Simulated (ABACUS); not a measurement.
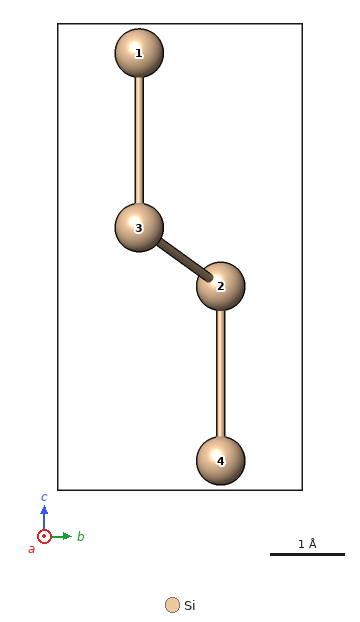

**Figure 1.** The input geometry (ball-and-stick view of the cell of the calculation, along the a axis; atoms are numbered from 1 in the order of the input). An atom can appear more than once, as a periodic image. Near neighbours in the periodic cell (some may lie outside the picture): Si has 4 Si at 2.35 to 2.37 Å.

# Si: band-structure run (part 1 of 2)

The run: band-structure run of Si (P6₃/mmc, 4 atoms in the cell). Method and program: Kohn-Sham DFT of a periodic cell, PBEsol, PseudoDojo NC SR 0.4.1 PBE standard, no spin polarisation (ABACUS 3.10.1).

The structure derives from a Materials Project entry.

Output:
```
ABACUS v3.10.1

               Atomic-orbital Based Ab-initio Computation at UStc

 ------------------------------------------------------------------------------------

 READING GENERAL INFORMATION
                           global_out_dir = OUT.Si/
                           global_in_card = INPUT
                               pseudo_dir = ./
                              orbital_dir =
                                    DSIZE = 4
                                    GSIZE = 1

 READING UNITCELL INFORMATION
                                    ntype = 1
                  lattice constant (Bohr) = 7.24014
              lattice constant (Angstrom) = 3.83132

 READING ATOM TYPE 1
                               atom label = Si
                      L=0, number of zeta = 1
                      L=1, number of zeta = 1
                      L=2, number of zeta = 1
             number of atom for this type = 4

                        TOTAL ATOM NUMBER = 4
DIRECT COORDINATES
    atom                   x                   y                   z     mag                  vx                  vy                  vz
taud_Si1            0.6666666667        0.3333333333        0.9369905000  0.0000        0.0000000000        0.0000000000        0.0000000000
taud_Si2            0.3333333333        0.6666666667        0.4369905000  0.0000        0.0000000000        0.0000000000        0.0000000000
taud_Si3            0.6666666667        0.3333333333        0.5630095000  0.0000        0.0000000000        0.0000000000        0.0000000000
taud_Si4            0.3333333333        0.6666666667        0.0630095000  0.0000        0.0000000000        0.0000000000        0.0000000000

                          Volume (Bohr^3) = 543.259
                             Volume (A^3) = 80.5026

 Lattice vectors: (Cartesian coordinate: in unit of a_0)
                   +1                  +0                  +0
                 -0.5           +0.866025                  +0
                   +0                  +0            +1.65286
 Reciprocal vectors: (Cartesian coordinate: in unit of 2 pi/a_0)
                   +1            +0.57735                  -0
                   -0             +1.1547                  -0
                   +0                  -0           +0.605013
 The esolver type has been set to : ksdft_pw

                PAO radial cut off (Bohr) = 7

 Read in pseudopotential file is Si.upf
                     pseudopotential type = NC
          exchange-correlation functional = PBE
                 nonlocal core correction = 1
                        valence electrons = 4
                                     lmax = 2
                           number of zeta = 2
                     number of projectors = 6
                           L of projector = 0
                           L of projector = 0
                           L of projector = 1
                           L of projector = 1
                           L of projector = 2
                           L of projector = 2
 XC functional updated to : pbesol
          exchange-correlation functional = PBESOL
     initial pseudo atomic orbital number = 16

 SETUP THE ELECTRONS NUMBER
            electron number of element Si = 4
      total electron number of element Si = 16
            AUTOSET number of electrons:  = 16
                           occupied bands = 8
                                   NBANDS = 18
                                   NLOCAL = 36

 SETUP THE PLANE WAVE BASIS
 energy cutoff for charge/potential (unit:Ry) = 144
            fft grid for charge/potential = [ 27, 27, 45 ]
                        fft grid division = [ 1, 1, 1 ]
        big fft grid for charge/potential = [ 27, 27, 45 ]
                                     nbxx = 8748
                                     nrxx = 8748

 SETUP PLANE WAVES FOR CHARGE/POTENTIAL
                    number of plane waves = 15891
                         number of sticks = 511

 PARALLEL PW FOR CHARGE/POTENTIAL
     PROC   COLUMNS(POT)             PW
        1            128           3976
        2            128           3976
        3            128           3972
        4            127           3967
 --------------- sum -------------------
        4            511          15891
                            number of |g| = 758
                                  max |g| = 191.194
                                  min |g| = 1.33333

----------- Double Check Mixing Parameters Begin ------------
mixing_type: broyden
mixing_beta: 0.7
mixing_gg0: 1
mixing_gg0_min: 0.1
mixing_ndim: 8
----------- Double Check Mixing Parameters End ------------

 LATTICE VECTORS: (CARTESIAN COORDINATE: IN UNIT OF A0)
                   +1                  +0                  +0
                 -0.5           +0.866025                  +0
                   +0                  +0            +1.65286
                       right hand lattice = 1
                                   NORM_A = 1
                                   NORM_B = 1
                                   NORM_C = 1.65286
                           ALPHA (DEGREE) = 90
                           BETA  (DEGREE) = 90
                           GAMMA (DEGREE) = 120

 The lattice vectors have been changed (STRU_SIMPLE.cif)

(for optimal symmetric configuration:)
                             BRAVAIS TYPE = 4
                     BRAVAIS LATTICE NAME = 04. Hexagonal cell
                                    ibrav = 4
                                    IBRAV = 4
                                  BRAVAIS = HEXAGONAL CELL
                       LATTICE CONSTANT A = 1
                                C/A RATIO = 1.65286
Original cell was already a primitive cell.
                        ROTATION MATRICES = 24
              PURE POINT GROUP OPERATIONS = 12
                   SPACE GROUP OPERATIONS = 24
                                       C2 = 3
                                       C3 = 2
                                       C4 = 0
                                       C6 = 0
                                       S1 = 3
                                       S3 = 0
                                       S4 = 0
                                       S6 = 2
                              POINT GROUP = D_3d
                                       C2 = 7
                                       C3 = 2
                                       C4 = 0
                                       C6 = 2
                                       S1 = 7
                                       S3 = 2
                                       S4 = 0
                                       S6 = 2
               POINT GROUP IN SPACE GROUP = D_6h

 SETUP K-POINTS
                                    nspin = 1
                   Input type of k points = Monkhorst-Pack(Gamma)
                                   nkstot = 108
                       right hand lattice = 1
(for reciprocal lattice: )
                             BRAVAIS TYPE = 4
                     BRAVAIS LATTICE NAME = 04. Hexagonal cell
                                    ibrav = 4
                       right hand lattice = 1
(for k-lattice: )
                             BRAVAIS TYPE = 4
                     BRAVAIS LATTICE NAME = 04. Hexagonal cell
                                    ibrav = 4
                       right hand lattice = 1
                        ROTATION MATRICES = 24
                               nkstot_ibz = 14
K-POINTS REDUCTION ACCORDING TO SYMMETRY
     IBZ    DIRECT_X    DIRECT_Y    DIRECT_Z  WEIGHT  ibz2bz
       1  0.00000000  0.00000000  0.00000000  0.0093       0
       2 -0.16666667  0.16666667  0.00000000  0.0556       1
       3 -0.33333333  0.33333333  0.00000000  0.0556       2
       4  0.50000000  0.50000000  0.00000000  0.0278       3
       5 -0.16666667  0.33333333  0.00000000  0.0556       7
       6  0.50000000  0.33333333  0.00000000  0.1111       8
       7  0.33333333  0.33333333  0.00000000  0.0185      14
       8  0.00000000  0.00000000  0.33333333  0.0185      36
       9 -0.16666667  0.16666667  0.33333333  0.1111      37
      10 -0.33333333  0.33333333  0.33333333  0.1111      38
      11  0.50000000  0.50000000  0.33333333  0.0556      39
      12 -0.16666667  0.33333333  0.33333333  0.1111      43
      13  0.50000000  0.33333333  0.33333333  0.2222      44
      14  0.33333333  0.33333333  0.33333333  0.0370      50

                               nkstot now = 14
[... K-POINTS DIRECT COORDINATES: 14 rows ...]

           k-point number in this process = 14
       minimum distributed K point number = 14
[... stars of the k points ...]

[... K-POINTS CARTESIAN COORDINATES: 14 rows ...]

[... K-POINTS DIRECT COORDINATES: 14 rows ...]

 SETUP PLANE WAVES FOR WAVE FUNCTIONS
     energy cutoff for wavefunc (unit:Ry) = 36
              fft grid for wave functions = [ 27, 27, 45 ]
                    number of plane waves = 2973
                         number of sticks = 163

 PARALLEL PW FOR WAVE FUNCTIONS
     PROC   COLUMNS(POT)             PW
        1             40            740
        2             41            743
        3             41            745
        4             41            745
 --------------- sum -------------------
        4            163           2973

 SETUP NONLOCAL PSEUDOPOTENTIALS IN PLANE WAVE BASIS
 Si non-local projectors:
 projector 1 L=0
 projector 2 L=0
 projector 3 L=1
 projector 4 L=1
 projector 5 L=2
 projector 6 L=2
      TOTAL NUMBER OF NONLOCAL PROJECTORS = 72

 Init Non-Local PseudoPotential table :
 Init Non-Local-Pseudopotential done.

                                     npwx = 528

 Make real space PAO into reciprocal space.
       max mesh points in Pseudopotential = 701
     dq(describe PAO in reciprocal space) = 0.01
                                    max q = 724

 number of pseudo atomic orbitals for Si is 2
WARNING: norm of atomic wavefunction # 1 of atomic type Si is 0.999875, renormalized
WARNING: norm of atomic wavefunction # 2 of atomic type Si is 0.996128, renormalized

 -------------------------------------------
 SELF-CONSISTENT
 -------------------------------------------
                                 init_chg = atomic

 PW ALGORITHM --------------- ION=   1  ELEC=   1--------------------------------
 Notice: Threshold on eigenvalues was too large.
 hsover_error=0.16 > DRHO=0.106812
 Origin diag ethr = 0.01
 New diag ethr = 0.000667575

 Density error is 0.104230135341
                          Error Threshold = 0.000667574833156
----------------------------------------------------------
     Energy           Rydberg                 eV
----------------------------------------------------------
 E_KohnSham     -33.7741889511       -459.5214150636
 E_Harris       -33.3594774790       -453.8789760175
 E_Fermi        0.4560955410         6.2054981894
----------------------------------------------------------

 PW ALGORITHM --------------- ION=   1  ELEC=   2--------------------------------

 Density error is 0.0077391470447
                          Error Threshold = 0.000651438345883
----------------------------------------------------------
     Energy           Rydberg                 eV
----------------------------------------------------------
 E_KohnSham     -33.7757245654       -459.5423081679
 E_Harris       -33.6564973808       -457.9201391007
 E_Fermi        0.4751663079         6.4649692854
----------------------------------------------------------

 PW ALGORITHM --------------- ION=   1  ELEC=   3--------------------------------

 Density error is 6.61761086191e-05
                          Error Threshold = 4.83696690294e-05
----------------------------------------------------------
     Energy           Rydberg                 eV
```

Command: `OMP_NUM_THREADS=1 mpirun -np 4 abacus > log`.
